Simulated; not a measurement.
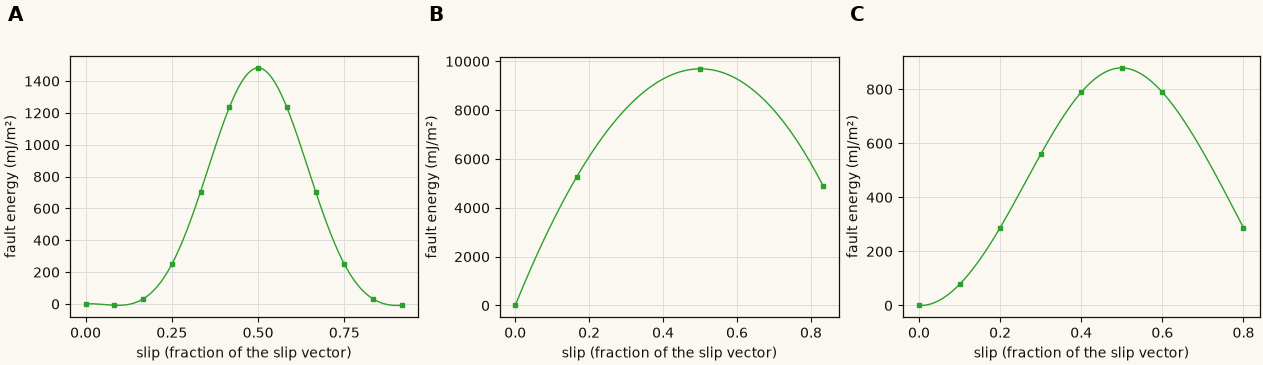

Each panel shows the fault energy against slip for one of these solids: Ag, Im-3m (No. 229), 18.2 Å³/atom; Cu, Fm-3m (No. 225), 11.3 Å³/atom; Ni₂Ge, P6_3/mmc (No. 194), 11.4 Å³/atom.

How it was computed, with an electronic-structure code: rigid slide of a crystal across a plane by tilting cell vector c, one fault a cell, unrelaxed, by plane-wave density functional theory with PAW datasets, free energies less that of the undisturbed cell, pressure positive in compression; scalar-relativistic. Level: PBEsol, no spin polarisation.

Which panel belongs to which solid?

A is Ag (fault energy from −8.1 mJ/m² to 1482.6 mJ/m²); B is Ni₂Ge (fault energy from 0.0 mJ/m² to 9692.7 mJ/m²); C is Cu (fault energy from 0.0 mJ/m² to 878.9 mJ/m²).

For Ag, limits of the calculation: reference crystal is not relaxed.

For Ni₂Ge, limits of the calculation: atoms far too close at some points of the scan; no spin polarisation, a magnetic state may lie lower.

Cost: 17 of the runs behind this (PBEsol single point; inputs of 4 to 12 atoms) needed 18 s to 4.8 min of wall time each (median 46 s), on 2 threads of Arm Neoverse V2. The hosts were shared, and the program was a development build.
